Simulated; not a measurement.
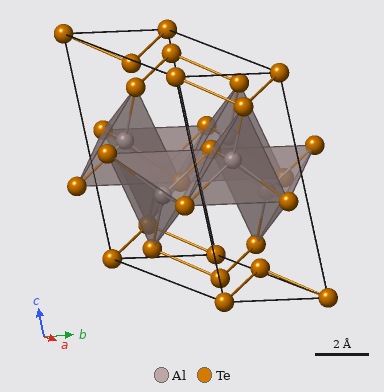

Polyhedral drawing of the structure, looking slightly off an axis. The conventional unit cell is outlined; an atom on or near a face, edge or corner is repeated at each equivalent position. Some atoms of the next cells are drawn as well.

Al2Te5, space group C2/m (No. 12), a = 13.687 Å, b = 4.173 Å, c = 9.923 Å, α = 90.00°, β = 126.73°, γ = 90.00°. The model was built from a structure listed in the Materials Project. Earlier steps of the study, as a rule a relaxation of our own, may have changed the cell and positions, so they can lie some per cent off the listed ones. It was run through an electronic-structure code as a DFT input.

This one geometry was computed with an electronic-structure code (DFT, plane waves, PAW) at five levels of theory: PBE, PBE with spin-orbit coupling, r2SCAN, HSE06 and PBE0.

> Which level gives the highest pressure at this volume, and what does that say about its equilibrium volume?

Highest: PBE (1.4 GPa) and PBE with spin-orbit coupling (1.6 GPa), which points to the largest equilibrium volume. Lowest, with the smallest volume: HSE06 (0.1 GPa) and PBE0 (0.0 GPa). Levels within 0.5 GPa of each other can't be told apart.

> How does the band gap change with the level of theory?

PBE with spin-orbit coupling: a gap of 0.87 eV, indirect; PBE: a gap of 0.90 eV, indirect; r2SCAN: a gap of 1.18 eV, indirect; HSE06: a gap of 1.55 eV, indirect; PBE0: a gap of 2.21 eV, indirect.

> Collect the results in a table.

| level | cutoff (eV) | k-mesh of the run's cell | gap (eV) | pressure (GPa) |
| --- | --- | --- | --- | --- |
| PBE | 420 | 6×6×4 | 0.90 | 1.4 |
| PBE with spin-orbit coupling | 420 | 6×6×4 | 0.87 | 1.6 |
| r2SCAN | 500 | 6×6×4 | 1.18 | 0.7 |
| HSE06 | 420 | 4×4×2 | 1.55 | 0.1 |
| PBE0 | 420 | 4×4×2 | 2.21 | 0.0 |

Gaps are taken on the k-mesh, the band path or extra points of each run.

Time and hardware: 5 timed runs behind this (inputs of 7 atoms) needed 17 s to 3.5 min of wall time each (median 1.7 min), on 4 threads of Arm Neoverse V1. Among them: PBE band structure, 17 s; r2SCAN single point, 25 s; HSE06 single point, 3.5 min; PBE0 single point, 3.5 min. Launch command: `dft run input.yaml --threads 4 --pin off --max-ram 5529MiB --backend cpu --events-out ev --progress --plain --runs-dir out`. This isn't a like-for-like benchmark. The hosts were shared, and the program was a development build.
